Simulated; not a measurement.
```xyz
4
Lattice="3.6234 0.0000 0.0000 0.0000 3.6234 0.0000 0.0000 0.0000 5.0129" Properties=species:S:1:pos:R:3 pbc="T T T"
Co    1.8117    1.8117    0.0000
Co    0.0000    0.0000    0.0000
S     0.0000    1.8117    1.1776
S     1.8117    0.0000    3.8353
```

Space group P4/nmm; a structure from a database of computed crystals, not necessarily the ambient phase; not relaxed (largest force 0.4 eV/Å); computed pressure about 3 GPa in this cell; spin-polarised.

All numbers below come from Kohn-Sham DFT of a periodic cell, PBE, built-in PAW.

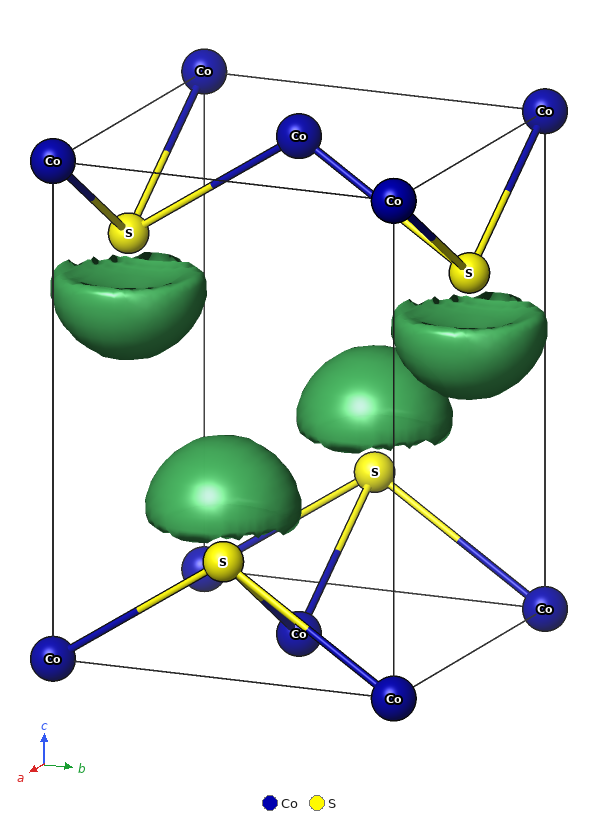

CoS. Isosurface of the ELF at 0.85 (green), seen at an oblique angle. Only the valence region is drawn (cores and ρ < 0.01 e/Å³ removed). Sticks mark near contacts.

In a PAW calculation such maps are meaningful between the atoms, not at the nuclei.

Q: Where are the electrons localised?

A: The surface consists of two lobes on S, pointing away from the bonds (non-bonding electrons), counted in one cell of 4 atoms. Any copies at cell faces, edges or corners count once. Along the contacts the grid gives the following. Co–S (2.16 Å): the ELF peaks at about 0.80 in the valence shell of S, 0.8 Å from its nucleus, and is about 0.45 at the midpoint.

Q: Which magnetic arrangement did the calculation end in?

A: Parallel moments (a ferromagnetic arrangement) in this solution; site moments Co: +0.4 μB (×2) in one cell of 4 atoms.

Timing: the PBE single point behind this (4 atoms in its input) took 8.9 s of wall time on 2 threads of Arm Neoverse V2, with a peak memory of 0.43 GiB. The command was `dft run input.yaml --threads 2 --pin off --max-ram 5120MiB --backend cpu --events-out ev --progress --plain --runs-dir out`. The host was shared, and the program was a development build.
